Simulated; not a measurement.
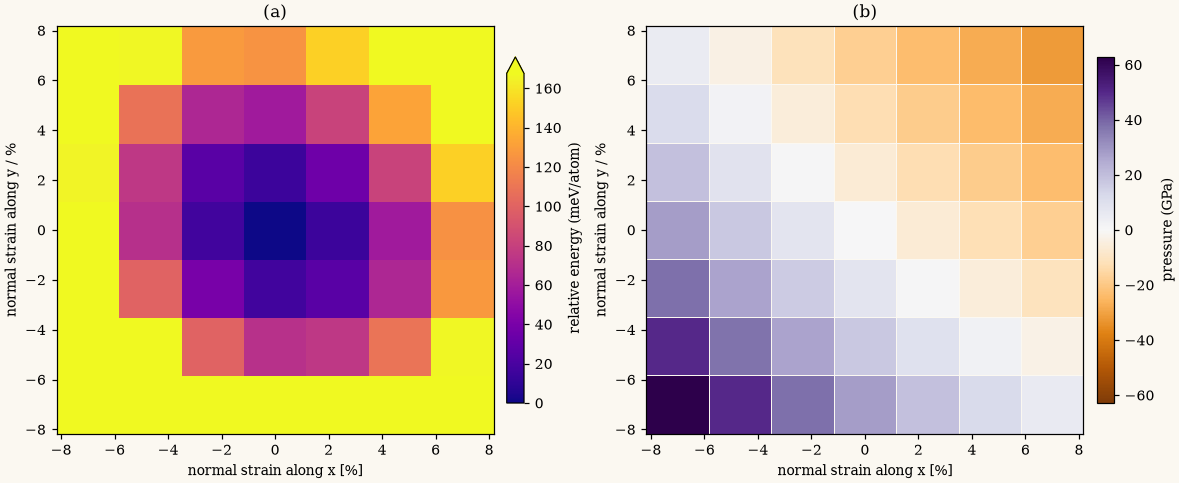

C (Cmme, No. 67; 4 atoms in the cell). The energy is mapped over two homogeneous strains (x along [1 0 0], y along [0 1 0], z along [0 0 1] of the conventional cell). The first coordinate is: normal strain along x; the second: normal strain along y. Nothing is relaxed (fractional coordinates fixed). The scan uses a 7 × 7 grid. Energies: meV/atom, counted from the lowest grid point. All numbers below come from DFT PBE, scalar-relativistic, plane waves, PAW. Settings: cutoff 520 eV, k-mesh 18×18×6 in the order of the run's cell vectors, gaussian smearing 0.15 eV, no spin polarisation.

Panel (a) is the energy and panel (b) the computed pressure on the same grid.

In the figure: one coloured cell a grid point, one colour for all values above the top of the scale.

How does the pressure vary over the map, and what is it at the lowest grid point?

It runs from −32 GPa at normal strain along x = 7.00 %, normal strain along y = 7.00 % to 63 GPa at normal strain along x = −7.00 %, normal strain along y = −7.00 %. At the lowest grid point, normal strain along x = 0.00 %, normal strain along y = 0.00 %, it is 0 GPa.

| normal strain along y ↓, normal strain along x → | −7.00 | −4.67 | −2.33 | 0.00 | 2.33 | 4.67 | 7.00 |
| --- | --- | --- | --- | --- | --- | --- | --- |
| 7.00 | 5 | −4 | −11 | −18 | −23 | −28 | −32 |
| 4.67 | 12 | 2 | −6 | −13 | −19 | −24 | −28 |
| 2.33 | 19 | 9 | 1 | −7 | −13 | −19 | −23 |
| 0.00 | 28 | 17 | 8 | 0 | −7 | −13 | −18 |
| −2.33 | 38 | 27 | 17 | 8 | 1 | −6 | −11 |
| −4.67 | 50 | 37 | 27 | 17 | 9 | 2 | −3 |
| −7.00 | 63 | 50 | 38 | 28 | 20 | 12 | 6 |

PAW datasets: the set soft_1.

The run behind this (4 atoms in its input) needed 8.9 min (wall time) on 2 threads of Arm Neoverse V1. The command was `dft run input.yaml --threads 2 --pin off --max-ram 4096MiB --backend cpu --events-out ev --progress --plain --runs-dir out`. The host was shared, so the time is rough. The program was a development build.
